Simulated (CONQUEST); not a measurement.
Run report: HfS2, single-point calculation at one volume of an equation of state

The run: single-point calculation at one volume of an equation of state of HfS2 (P-3m1, 6 atoms in the cell). Method and program: Kohn-Sham DFT of a periodic cell, LDA, PseudoDojo NC LDA, no spin polarisation (CONQUEST 1.3).

The structure derives from a Materials Project entry. It belongs to a series of runs on one base structure; here: volume scaled by 1.04.

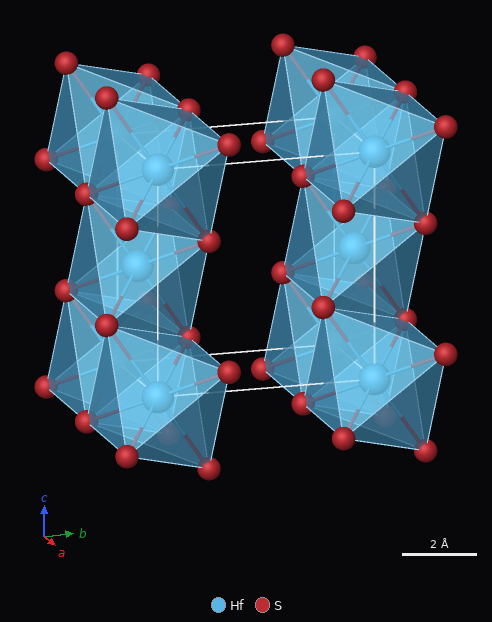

The structure as given in the input (polyhedral view of the cell of the calculation, seen slightly off an axis; polyhedra are completed across the faces of the cell).

## Results in brief

| quantity | value |
| --- | --- |
| outcome | converged |
| space group (tolerance 0.01 Å) | P-3m1 (164) |
| electrons treated | 48 |
| free energy | −4283.4078 eV |
| Fermi energy | −5.846 eV |
| gap on the k-point mesh | 0.97 eV |
| pressure | −7.55 GPa |
| largest force (length of the vector) | 0.586 eV/Å |
| hardware | 1 thread of AMD EPYC (Zen 4), 16 GiB of memory available, shared host |
| wall time | 52 s |
| peak memory | 0.84 GiB |

## Remarks

Spin–orbit coupling is left out, which matters for Hf. The cell is under a tension of 7.5 GPa at this level, so it is not at its equilibrium volume.

## Input file
```
IO.Title HfS2
IO.Coordinates coords.dat
IO.FractionalAtomicCoords T
IO.Iprint 2
IO.Iprint_init 1
General.NumberOfSpecies 2
General.PseudopotentialType hamann
AtomMove.TypeOfRun static
AtomMove.FullStress T
Grid.PointsAlongX 36
Grid.PointsAlongY 60
Grid.PointsAlongZ 60
DM.SolutionMethod diagon
Diag.MPMesh T
Diag.GammaCentred T
Diag.MPMeshX 7
Diag.MPMeshY 5
Diag.MPMeshZ 4
Diag.kT 0.00183747
minE.SCTolerance 1e-6
SC.MaxIters 100
IO.AtomChargeOutput T
%block ChemicalSpeciesLabel
1 178.490 Hf
2 32.070 S
%endblock
```

Run as:
```bash
Conquest
```

## Log
```
Simulation cell dimensions:     6.9685 a0 x    11.5939 a0 x    12.0698 a0

      Atomic coordinates (a0)
         Atom         X         Y         Z  Species
            1    0.0000    0.0000    0.0000        1
            2    3.4842    0.0000    6.0349        1
            3    0.0000    2.7367    8.0465        2
            4    3.4842    2.7367    2.0116        2
            5    0.0000    8.8572    4.0233        2
            6    3.4842    8.8572   10.0581        2

         Monkhorst-Pack mesh:   7 x   5 x   4 gamma-centred
        This calculation includes non-local pseudopotentials,
         with a maximum core radius of      8.18838327

    Job title: HfS2
    Job to be run: static calculation

    Ground state search:
      Support functions represented with PAO basis
      1:1 PAO to SF mapping
      Non-spin-polarised electrons
      Solving for the K matrix using diagonalisation
      Using Fermi-Dirac smearing

    Integration grid size:     36 x   60 x   60

    Integration grid spacing:  0.194 a0 x 0.193 a0 x 0.201 a0

    Number of species:  2
    --------------------------------------------------------
    |   #  mass (au)  Charge (e)  SF Rad (a0)  NSF  Label  |
    --------------------------------------------------------
    |   1    178.490      12.000        8.449   19  Hf     |
    |   2     32.070       6.000        6.437   13  S      |
    --------------------------------------------------------
          SCF tolerance:                 0.00000100
          SCF iterations:               100

    LibXC version:  6. 2. 2
    Using the LDA functional Slater exchange
    Using the LDA functional Perdew & Wang

           radial cut-off to be used is taken to be max PAO cut-off radius for this species:    8.188383

           greatest ang. mom. for making density from PAOs:  2

           radial cut-off to be used is taken to be max PAO cut-off radius for this species:    6.083497

           greatest ang. mom. for making density from PAOs:  2
    Minimum blocs/proc is     2025. Maximum blocs/proc is     2025
    set_atom_dens: In set_atomic_density, electrons :      48.000000000000
 matrix_size & matrix_size_padH =           90          90

    Screened ion int: energy:    -108.160318772298 Ha

    new_SC_potl: Starting.  Tolerance:  0.10000E-05

    PulayMixSC: Starting Pulay mixing, A_up =  0.500 A_dn =  0.500
    PulayMixSC: Spin non-polarised calculation.
          Harris-Foulkes Energy            :      -157.485392551564217 Ha
          (TS=0 as O(N) or entropic contribution is negligible)
          DFT Total Energy                 :      -157.286328852944024 Ha
          Total number of electrons        :        48.000000000000036
    PulayMixSC: Pulay iteration     1 residual:              0.32682E-02
          Harris-Foulkes Energy            :      -157.443607365788864 Ha
          GroundState Energy (E-(1/2)TS)   :      -157.443620406714871 Ha
          Free Energy (E-TS)               :      -157.443633447640877 Ha
          DFT Total Energy                 :      -157.304612767699837 Ha
          Total number of electrons        :        48.000028004453789
    PulayMixSC: Pulay iteration     2 residual:              0.22209E-02
          Harris-Foulkes Energy            :      -157.417772766676819 Ha
          (TS=0 as O(N) or entropic contribution is negligible)
          DFT Total Energy                 :      -157.396592703214509 Ha
          Total number of electrons        :        48.000037601138160
    PulayMixSC: Pulay iteration     3 residual:              0.87440E-03
          Harris-Foulkes Energy            :      -157.412899864374026 Ha
          GroundState Energy (E-(1/2)TS)   :      -157.412899942123147 Ha
          Free Energy (E-TS)               :      -157.412900019872268 Ha
          DFT Total Energy                 :      -157.410732140917560 Ha
          Total number of electrons        :        48.000049830950715
    PulayMixSC: Pulay iteration     4 residual:              0.35673E-03
          Harris-Foulkes Energy            :      -157.412344079198419 Ha
          GroundState Energy (E-(1/2)TS)   :      -157.412344131646648 Ha
          Free Energy (E-TS)               :      -157.412344184094906 Ha
          DFT Total Energy                 :      -157.412324064427537 Ha
          Total number of electrons        :        48.000059534125420
    PulayMixSC: Pulay iteration     5 residual:              0.42245E-04
          Harris-Foulkes Energy            :      -157.412337333017831 Ha
          GroundState Energy (E-(1/2)TS)   :      -157.412337380033648 Ha
          Free Energy (E-TS)               :      -157.412337427049493 Ha
          DFT Total Energy                 :      -157.412322045454800 Ha
          Total number of electrons        :        48.000058472004426
    PulayMixSC: Pulay iteration     6 residual:              0.24069E-04
          Harris-Foulkes Energy            :      -157.412333223719372 Ha
          GroundState Energy (E-(1/2)TS)   :      -157.412333273416237 Ha
          Free Energy (E-TS)               :      -157.412333323113103 Ha
          DFT Total Energy                 :      -157.412333149288230 Ha
          Total number of electrons        :        48.000058510446301
    PulayMixSC: Pulay iteration     7 residual:              0.18910E-05
          Harris-Foulkes Energy            :      -157.412333205212292 Ha
          GroundState Energy (E-(1/2)TS)   :      -157.412333255102340 Ha
          Free Energy (E-TS)               :      -157.412333304992387 Ha
          DFT Total Energy                 :      -157.412333204788752 Ha
          Total number of electrons        :        48.000058486086374
    PulayMixSC: Pulay iteration     8 residual:              0.42673E-06
    PulayMixSC: Reached SCF tolerance of  0.42673E-06 after      8 iterations
      | Number of electrons      =        48.000058
      |* band energy as 2Tr[K.H] =       -39.575630198464296 Ha
      |  screened ion-ion energy =      -108.160318772297984 Ha
      |  Ha correction           =         0.858326706732676 Ha
      |  XC correction           =       -10.534710754579290 Ha
      | GS Energy as E-(1/2)TS   =      -157.412333255102340 Ha
      | Free Energy as E-TS      =      -157.412333304992387 Ha
      |* Harris-Foulkes energy   =      -157.412333205212292 Ha
      |* DFT total energy        =      -157.412333204788752 Ha
      |  estimated accuracy      =        -0.000000000423540 Ha

    force: Forces on atoms (Ha/a0)
    force:  Atom   X              Y              Z
    force:     1  -0.0000000000   0.0000000000   0.0000000000
    force:     2  -0.0000000000   0.0000000000  -0.0000000000
    force:     3   0.0000000000  -0.0113918991  -0.0000665472
    force:     4  -0.0000000000  -0.0113918991  -0.0000665472
    force:     5   0.0000000000   0.0113918991   0.0000665472
    force:     6   0.0000000000   0.0113918991   0.0000665472

    force: Maximum force :        0.01139190(Ha/a0) on atom         6 in y direction
    force: Force Residual:        0.00930161 Ha/a0
    force: Total stress:          8.49578200     0.00000000     0.00000000 GPa
                             0.00000000     5.65382461     0.02606976
                             0.00000000     0.02606976     8.49867968
    force: Average pressure:     -7.54942876 GPa

    force: Finished force
    get_E_and_F: Change in energy during last step of electronic optimisation:  0.18507E-07

    BIBLIOGRAPHY: Please consider citing the following references in the conquest.bib file

    CONQUEST:         Bowler2002pt, Miyazaki2004, Nakata2020
    Basis:            Bowler2019
    DM:               Bowler:2006xr
    Pseudopotentials: Hamann2013, Bowler2019
    XC references from LibXC:
      P. A. M. Dirac.,  Math. Proc. Cambridge Philos. Soc. 26, 376 (1930)
```

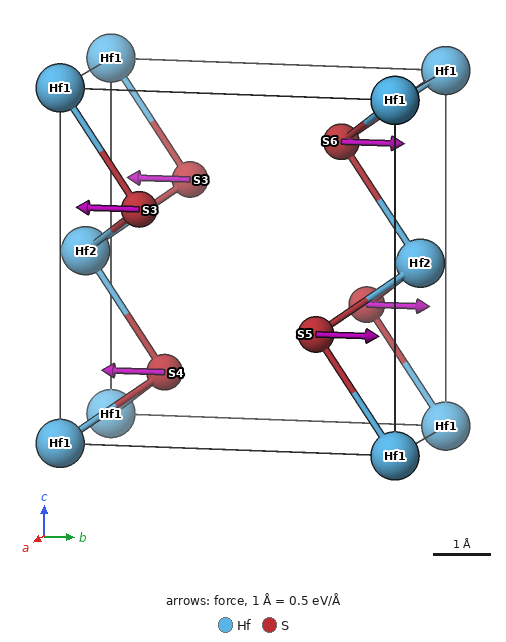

Forces on the atoms as pink arrows (ball-and-stick view of the cell of the calculation, seen slightly off an axis; atoms are numbered from 1 in the order of the input). The largest act on all 4 S atoms (0.59 eV/Å). The geometry is not a stationary point of this energy.
